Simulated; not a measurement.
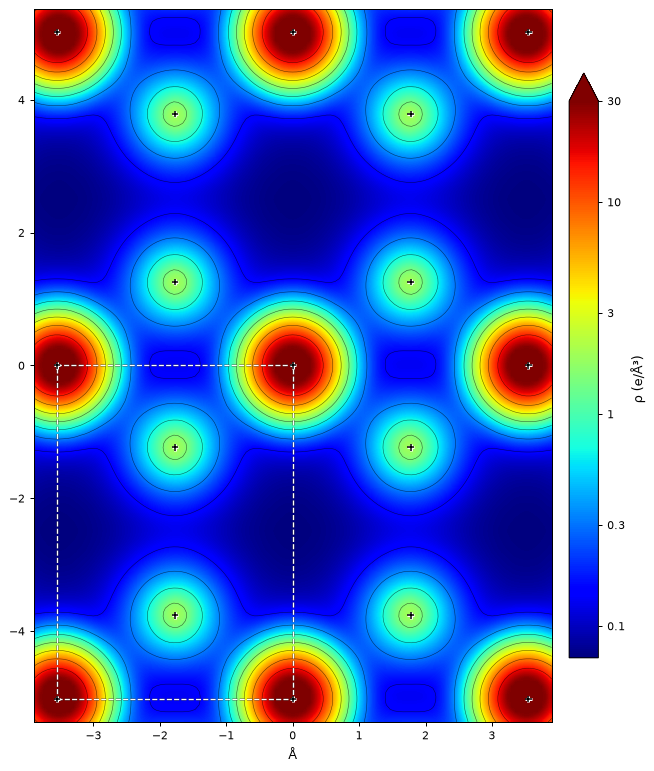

The valence pseudo-density on a plane through atoms (crosses mark nuclei in the plane).

All numbers below come from DFT PBE, scalar-relativistic, plane waves, PAW.

Candidates:
A. NiSb, a = 3.97 Å, b = 3.97 Å, c = 5.17 Å, α = 90.00°, β = 90.00°, γ = 120.00°. Space group P6₃/mmc; started from the NiSb prototype; the program warned that a starting moment wasn't kept; spin-polarised, but the moments vanished.
B. YSi2Ir2, a = 4.13 Å, b = 4.13 Å, c = 10.13 Å, α = 90.00°, β = 90.00°, γ = 90.00°. Space group I4/mmm; started from the ThCr2Si2 prototype; changed on purpose from its base cell (volume × 1.040); computed pressure about −6 GPa in this cell; computed without spin polarisation.
C. LuH2, a = 3.55 Å, b = 3.55 Å, c = 5.02 Å, α = 90.00°, β = 90.00°, γ = 90.00°. Space group Imm2; started from the fluorite prototype; changed on purpose from its base cell (atom 2 (H) moved 0.02 A along x); computed without spin polarisation.

Question: Which candidate gave the map?

Answer: Candidate C: LuH2 on the (100) plane of the conventional cell, which holds Lu and H. Lu–H (2.17 Å): the density is about 0.4 e/Å³ at the midpoint.

Time and hardware: 3 timed runs behind this (inputs of 3 to 5 atoms) took 11 to 34 s of wall time each, on 2 to 4 threads of Arm Neoverse V2. The hosts were shared with other jobs. The program was a development build.
